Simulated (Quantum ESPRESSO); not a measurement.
## Geometry relaxation of PtS₂

- system: PtS₂ (P1, 3 atoms in the cell)
- method: Kohn-Sham DFT of a periodic cell, RPBE with D3, JTH 2.0 LDA, no spin polarisation (Quantum ESPRESSO 7.5)

The structure derives from an entry of the Crystallography Open Database.

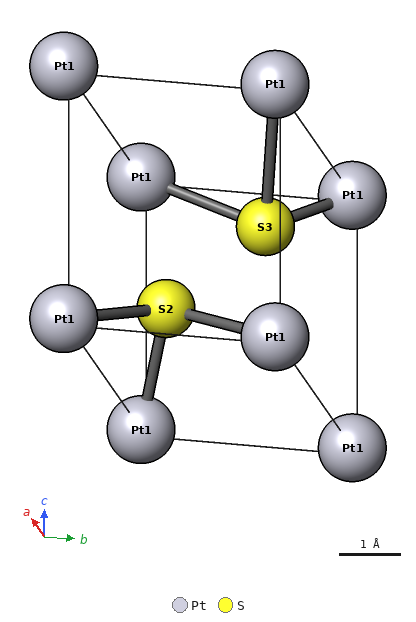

Fig. 1: The starting structure (ball-and-stick view of the cell of the calculation, set on other vectors, seen at an oblique angle; atoms are numbered from 1 in the order of the input). An atom can appear more than once, as a periodic image. Near neighbours in the periodic cell (some may lie outside the picture): Pt has 6 S at 2.13 to 2.68 Å; S has 3 Pt at 2.13 to 2.68 Å.

The input
```python
import numpy as np
from ase.calculators.espresso import Espresso, EspressoProfile
from ase import Atoms

atoms = Atoms(['Pt', 'S', 'S'],
              cell=[[3.54319948, 0.0, 0.0], [-1.77159974, 3.06850076, 0.0], [0.0, 0.0, 5.0388]],
              scaled_positions=[[0.99585933, 0.94072473, 0.00338421], [0.33431885, 0.67677877, 0.24245756], [0.66982182, 0.3824965, 0.75415824]],
              pbc=True)

input_data = {
    'control': {'calculation': 'scf', 'prefix': 'pwscf', 'outdir': './tmp', 'tprnfor': True, 'tstress': True, 'disk_io': 'low'},
    'system': {'ecutwfc': 36.0, 'ecutrho': 216.0, 'nbnd': 18, 'input_dft': 'rpbe', 'occupations': 'smearing', 'smearing': 'fd', 'degauss': 0.01469973, 'vdw_corr': 'grimme-d3', 'dftd3_version': 3},
    'electrons': {'conv_thr': 6e-10, 'electron_maxstep': 120, 'mixing_beta': 0.5},
}
pseudopotentials = {'S': 'S.LDA_PW-JTH.UPF', 'Pt': 'Pt.LDA_PW-JTH.UPF'}
profile = EspressoProfile(command='pw.x', pseudo_dir='pseudo')
dft = Espresso(profile=profile, input_data=input_data, pseudopotentials=pseudopotentials, kpts=(6, 6, 4), koffset=(0, 0, 0))
atoms.calc = dft

from ase.optimize import BFGSLineSearch
done = BFGSLineSearch(atoms, trajectory='opt.traj').run(fmax=0.02, steps=30)
print('converged', done)
print(f'energy {atoms.get_potential_energy():.8f} eV')
print('forces (eV/A)')
print(np.round(atoms.get_forces(), 6))
print('stress (eV/A^3, Voigt)')
print(np.round(atoms.get_stress(), 8))
print(f'Fermi level {dft.get_fermi_level():.4f} eV')
```

Run on 1 thread of Intel Xeon (Sapphire Rapids), 16 GiB of memory available, shared host.

Command:
```bash
OMP_NUM_THREADS=1 python run.py
```

The program's output
```
Step[ FC]          Energy          fmax
BFGSLineSearch:    0[  0]   -11988.131676       5.4548
BFGSLineSearch:    1[  1]   -11988.938074       0.9057
BFGSLineSearch:    2[  3]   -11988.983628       0.4213
BFGSLineSearch:    3[  4]   -11988.996562       0.1948
BFGSLineSearch:    4[  6]   -11988.997751       0.0575
BFGSLineSearch:    5[  8]   -11988.997928       0.0218
BFGSLineSearch:    6[  9]   -11988.997960       0.0041
converged True
energy -11988.99796048 eV
forces (eV/A)
[[-0.001605 -0.002778 -0.000201]
 [-0.000603  0.004051  0.000494]
 [ 0.002208 -0.001273 -0.000293]]
stress (eV/A^3, Voigt)
[-1.612652e-02 -1.623578e-02  2.568090e-03 -1.065100e-04  5.601000e-05
 -2.846000e-05]
Fermi level 9.9049 eV
```

Trajectory as extended XYZ (Å, eV, eV/Å), 7 frames, from step=0 to step=6
```
3
Lattice="3.5432 0.0000 0.0000 -1.7716 3.0685 0.0000 0.0000 0.0000 5.0388" Properties=species:S:1:pos:R:3:forces:R:3 step=0 energy=-11988.13168
Pt    1.8619    2.8866    0.0171   -1.8629   5.1040   0.4839
S    -0.0144    2.0767    1.2217    1.3425  -1.5123   1.1460
S     1.6957    1.1737    3.8001    0.5203  -3.5916  -1.6300
3
Lattice="3.5432 0.0000 0.0000 -1.7716 3.0685 0.0000 0.0000 0.0000 5.0388" Properties=species:S:1:pos:R:3:forces:R:3 step=1 energy=-11988.93807
Pt    1.7936    3.0738    0.0348   -0.4165  -0.1993  -0.7792
S     0.0348    2.0212    1.2637   -0.1361   0.2710   0.0937
S     1.7148    1.0420    3.7403    0.5527  -0.0717   0.6855
3
Lattice="3.5432 0.0000 0.0000 -1.7716 3.0685 0.0000 0.0000 0.0000 5.0388" Properties=species:S:1:pos:R:3:forces:R:3 step=2 energy=-11988.98363
Pt    1.7680    3.0771   -0.0029    0.0686  -0.1988   0.0601
S     0.0315    2.0309    1.2714   -0.2907   0.1848  -0.2426
S     1.7437    1.0291    3.7703    0.2221   0.0140   0.1825
3
Lattice="3.5432 0.0000 0.0000 -1.7716 3.0685 0.0000 0.0000 0.0000 5.0388" Properties=species:S:1:pos:R:3:forces:R:3 step=3 energy=-11988.99656
Pt    1.7657    3.0737    0.0008    0.1459  -0.1276  -0.0197
S     0.0037    2.0471    1.2495   -0.0789   0.0249   0.0436
S     1.7738    1.0161    3.7884   -0.0669   0.1027  -0.0239
3
Lattice="3.5432 0.0000 0.0000 -1.7716 3.0685 0.0000 0.0000 0.0000 5.0388" Properties=species:S:1:pos:R:3:forces:R:3 step=4 energy=-11988.99775
Pt    1.7725    3.0706   -0.0006   -0.0222  -0.0505   0.0159
S    -0.0010    2.0480    1.2528    0.0165  -0.0064  -0.0101
S     1.7717    1.0185    3.7866    0.0057   0.0569  -0.0059
3
Lattice="3.5432 0.0000 0.0000 -1.7716 3.0685 0.0000 0.0000 0.0000 5.0388" Properties=species:S:1:pos:R:3:forces:R:3 step=5 energy=-11988.99793
Pt    1.7715    3.0684    0.0004    0.0034   0.0024  -0.0113
S     0.0001    2.0471    1.2531   -0.0019  -0.0140  -0.0070
S     1.7716    1.0215    3.7853   -0.0015   0.0117   0.0184
3
Lattice="3.5432 0.0000 0.0000 -1.7716 3.0685 0.0000 0.0000 0.0000 5.0388" Properties=species:S:1:pos:R:3:forces:R:3 step=6 energy=-11988.99796
Pt    1.7717    3.0686    0.0000   -0.0016  -0.0028  -0.0002
S     0.0001    2.0453    1.2523   -0.0006   0.0041   0.0005
S     1.7714    1.0231    3.7865    0.0022  -0.0013  -0.0003
```

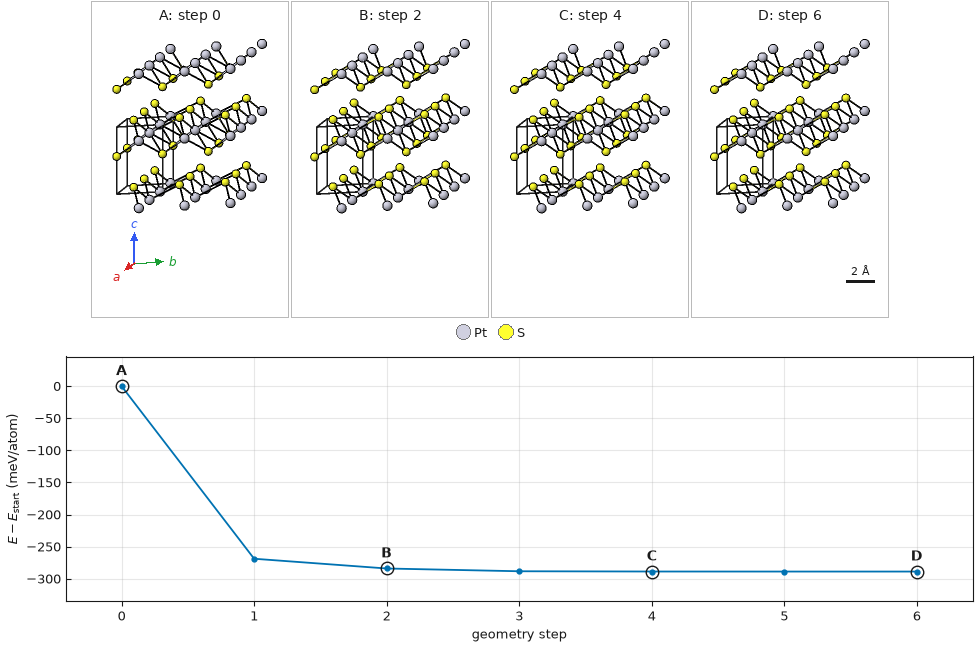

Fig. 2: Frames of the relaxation (ball-and-stick view of the cell of the calculation, repeated 3 × 3 × 2, seen slightly off an axis) above the curves, on which the letters mark them (steps are counted from 0).

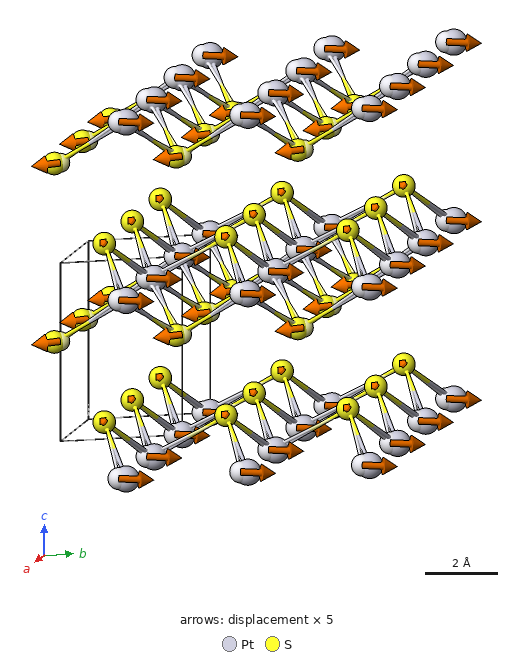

Fig. 3: Start (faint) and end (solid) with the displacements as orange arrows, magnified 5 times (ball-and-stick view of the cell of the calculation, repeated 3 × 3 × 2, seen slightly off an axis). The energy falls by 289 meV per atom in 6 geometry steps. Largest force component: 5.1 eV/Å at the start, 0.0041 eV/Å at the end. The atom that moves furthest is Pt1 (0.20 Å). Largest moves by element: Pt 0.20 Å, S 0.17 Å. The cell doesn't change. Among the contacts that change: Pt1–S3 2.678 → 2.399 Å, Pt1–S2 2.210 → 2.399 Å. Among the angles that change: S2–Pt1–S3 165.5° → 180.0°, S2–Pt1–S3 169.4° → 180.0°, S2–Pt1–S3 94.9° → 84.8°. The space group (tolerance 0.01 Å) goes from P1 (No. 1) to P-3m1 (No. 164). (Atoms are counted from 1 in the order of the input.)

Summary

| quantity | value |
| --- | --- |
| outcome | converged |
| space group (tolerance 0.01 Å) | P1 (1) → P-3m1 (164) |
| electrons treated | 22 |
| free energy | −11988.9990 eV |
| Fermi energy | 9.905 eV |
| gap on the k-point mesh | 0.62 eV |
| pressure | 1.59 GPa |
| final volume | 54.78 Å³ |
| largest force (length of the vector) at the end | 0.004 eV/Å |
| final cell | a = 3.543 Å, b = 3.543 Å, c = 5.039 Å, α = 90.00°, β = 90.00°, γ = 120.00° |
| wall time | 5 min |
| peak memory | 0.15 GiB |

Remarks

Further notes kept with the run: potentials made for another functional; negative rho. Points of doubt noted for this run: potentials made for another functional. Spin–orbit coupling is left out, which matters for Pt.
